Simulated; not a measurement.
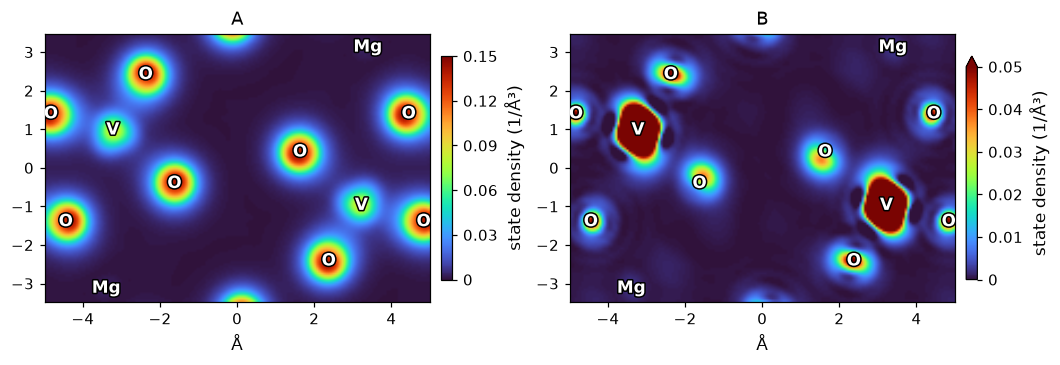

MgV₂O₆: densities of the states in two energy windows, on the (010) plane of the conventional cell.

Space group C2/m; the calculation finds a residual pressure of about 3 GPa at this fixed cell; spin-polarised.

Method: DFT PBE, scalar-relativistic, plane waves, PAW.

In a PAW calculation such maps are meaningful between the atoms, not at the nuclei.

Question: The windows, about the valence-band maximum, are −5.0 to 0.0 eV and +2.6 to +3.2 eV. Which panel shows which?

Answer: Panel A: −5.0 to 0.0 eV, the whole upper valence band, mainly O 2p (80 %) and V 3d (15 %).
Panel B: +2.6 to +3.2 eV, the bottom of the conduction band, mainly V 3d (75 %) and O 2p (20 %).
The characters are Löwdin shares on a minimal set of atomic orbitals.

Time and hardware: of two timed runs behind this (inputs of 9 atoms), the shorter took 1.9 min of wall time and the longer 2.2 min, on 2 threads of Arm Neoverse N1. The hosts were shared, so the times are rough. The program was a development build.
